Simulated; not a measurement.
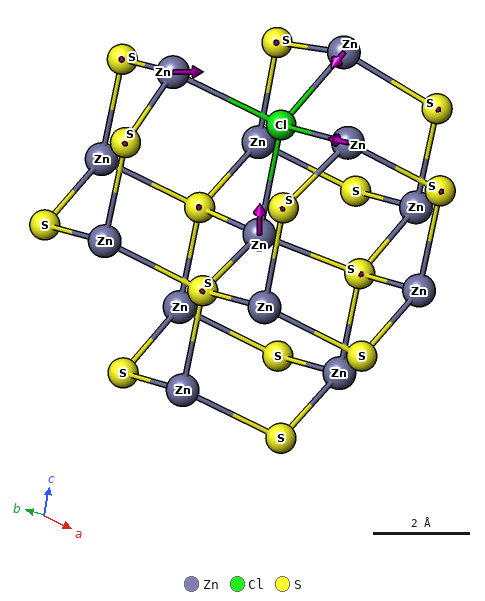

A relaxation of a defect cell of composition Zn16S15Cl (cell charge −1). The starting structure is drawn; purple arrows show the displacements, magnified 10 times.

A ball-and-stick model of the atoms within 5.0 Å of the atom that moves most (axes of the cell of the calculation), seen from a free direction.

Case: Cl on a S site (d), charge -1, atoms relaxed at the host's cell.

The calculation used DFT PBE, scalar-relativistic, plane waves, PAW.

The input:
```yaml
crystal:
  lattice:
    - [5.4423087469, 5.4423087469, 5.4423087469]
    - [-5.4423087469, -5.4423087469, 5.4423087469]
    - [5.4423087469, -5.4423087469, -5.4423087469]
  atoms:
    - { symbol: Zn, position: [0.2523008472, 0.2510197842, 0.4745222076] }
    - { symbol: Zn, position: [0.4987735682, -0.0021477612, 0.4972983941] }
    - { symbol: Zn, position: [0.2502499324, 0.5021770231, 0.2501207835] }
    - { symbol: Zn, position: [0.5023976153, 0.2500211952, 0.2501322098] }
    - { symbol: Zn, position: [0.7495497138, 0.0014794595, 0.2487390493] }
    - { symbol: Zn, position: [0.7495532077, 0.7493102702, 0.5009137883] }
    - { symbol: Zn, position: [-0.0019045316, 0.4985696883, 0.4972999559] }
    - { symbol: Zn, position: [0.2527332179, -0.0219272084, 0.7500138577] }
    - { symbol: Zn, position: [0.2502558902, 0.7507220777, 0.0016128545] }
    - { symbol: Zn, position: [0.5232267127, 0.5227944245, 0.0227138623] }
    - { symbol: Zn, position: [0.7509625613, 0.2500355321, 0.001609377] }
    - { symbol: Zn, position: [-0.0018956196, -0.0021253899, -0.0020238586] }
    - { symbol: Zn, position: [0.0016972389, 0.7493333582, 0.2487657283] }
    - { symbol: Zn, position: [0.502397528, 0.7507063687, 0.7494553882] }
    - { symbol: Zn, position: [0.7509588618, 0.5021898634, 0.7494842157] }
    - { symbol: Zn, position: [-0.0257843732, 0.2478990023, 0.7451560945] }
    - { symbol: Cl, position: [0.2510800332, 0.2505004733, 0.7493530208] }
    - { symbol: S, position: [0.5027259556, 0.001088283, 0.7494639312] }
    - { symbol: S, position: [0.250241291, 0.5024858957, 0.500489346] }
    - { symbol: S, position: [0.5027438639, 0.2500293413, 0.5005174265] }
    - { symbol: S, position: [0.7488335047, -0.0024589469, 0.4969712991] }
    - { symbol: S, position: [0.7502483427, 0.7500205628, 0.7494554424] }
    - { symbol: S, position: [0.0013166179, 0.5024892586, 0.7494576158] }
    - { symbol: S, position: [0.2502458687, 0.0010812163, 0.001901489] }
    - { symbol: S, position: [0.2502362968, 0.7500208122, 0.249444066] }
    - { symbol: S, position: [0.4991821159, 0.4989563256, 0.2508412094] }
    - { symbol: S, position: [0.7502480793, 0.2500283119, 0.2494455033] }
    - { symbol: S, position: [-0.0022076878, -0.0024329753, 0.2480365549] }
    - { symbol: S, position: [-0.0021944613, 0.7486386549, 0.4970093842] }
    - { symbol: S, position: [0.4991830599, 0.7514097123, -0.0016109519] }
    - { symbol: S, position: [0.7516419482, 0.4989615086, -0.0016028977] }
    - { symbol: S, position: [0.001319501, 0.2500236127, 0.0018981648] }
  host:
    lattice:
      - [0.0, 2.7211543734, 2.7211543734]
      - [2.7211543734, 0.0, 2.7211543734]
      - [2.7211543734, 2.7211543734, 0.0]
    atoms:
      - { symbol: Zn, position: [0.0, 0.0, 0.0] }
      - { symbol: S, position: [0.25, 0.25, 0.25] }
total_charge: -1
basis:
  ecutwfc: 420
  xc_grid: 2
kpoints:
  mp_grid: { grid: [2, 2, 2], shift: [0.5, 0.5, 0.5] }
hamiltonian:
  xc: pbe
scf:
  occupations: { method: gaussian, width: 0.01 }
output:
  forces: true
  stress: false
  eigenvalues: true
  charged_corrections:
    defect_position: [0.25, 0.25, 0.75]
    epsilon: [[9.3732, 0.0, 0.0], [0.0, 9.3732, 0.0], [0.0, 0.0, 9.3732]]
  write_density: true
  write_potential: true
  elf: true
  volumetric_format: npy
relax:
  adjacent_minimum: "off"
  f_tol: 0.025
  max_steps: 45
```

Run as
```bash
dft run input.yaml --threads 4 --pin off --max-ram 10240MiB --backend cpu --events-out ev --progress --plain --runs-dir out
```

> Atoms of which element are displaced furthest, and by how much?

Zinc: up to 0.078 Å, against 0.011 Å for sulfur.

> What happened in the run?

The atom that moves furthest is Zn1 (0.078 Å roughly along [−1 −1 3]). By element the largest moves are Zn 0.078 Å, S 0.011 Å, Cl 0.007 Å. The cell doesn't change. Some distances before and after: Zn1–Cl17 2.596 → 2.521 Å, Zn16–Cl17 2.589 → 2.522 Å, Zn8–Cl17 2.575 → 2.522 Å, Zn16–S21 2.285 → 2.336 Å. The energy falls by 49.8 meV per cell of the calculation in 2 accepted moves (3 points after the start). Largest force component: 0.33 eV/Å at the start, 0.011 eV/Å at the end. 1 step only repeated the SCF at the same geometry. The run took 81 s on 4 threads of Arm Neoverse V2 (shared host), peak memory 2.3 GiB.

Limits of the set-up: the cell is charged, on a uniform background, and energies carry no finite-size correction.
